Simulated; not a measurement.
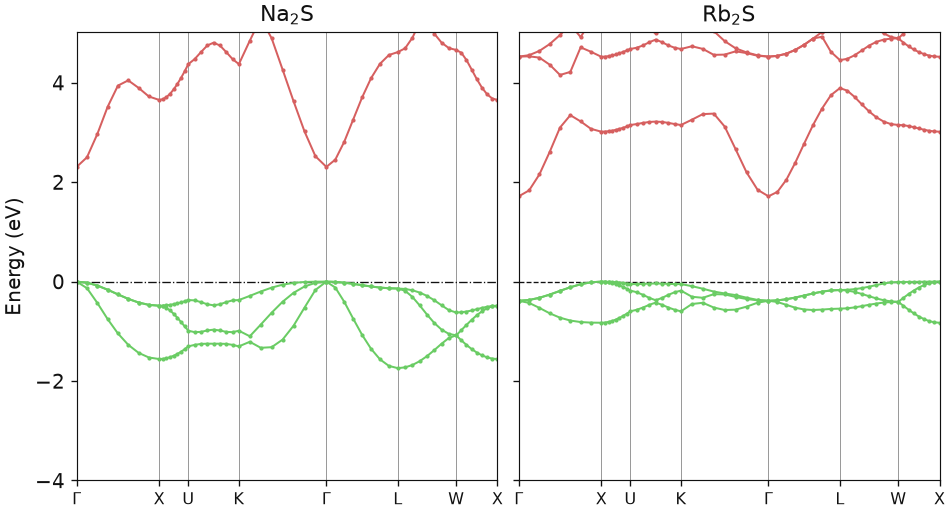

Band structures of two compounds with space group Fm-3m and 3 atoms in the cell that differ in one element, each in its own cell. Zero is the valence-band top, or the Fermi level for a metal. DFT, LDA, PAW with the program's default frozen-core files, scalar-relativistic, no spin polarisation.

What does putting Rb in place of Na do to the gap?

Gaps along the path: Na2S 2.31 eV (direct), at 22.9 Å³ per atom; Rb2S 1.72 eV (indirect), at 39.2 Å³ per atom. Going from Na to the heavier Rb narrows the gap by 0.59 eV.

Run times: of two timed runs behind this (inputs of 3 atoms), the shorter needed 15 s of wall time and the longer 16 s, on one thread (processor not recorded). The program was a development build.
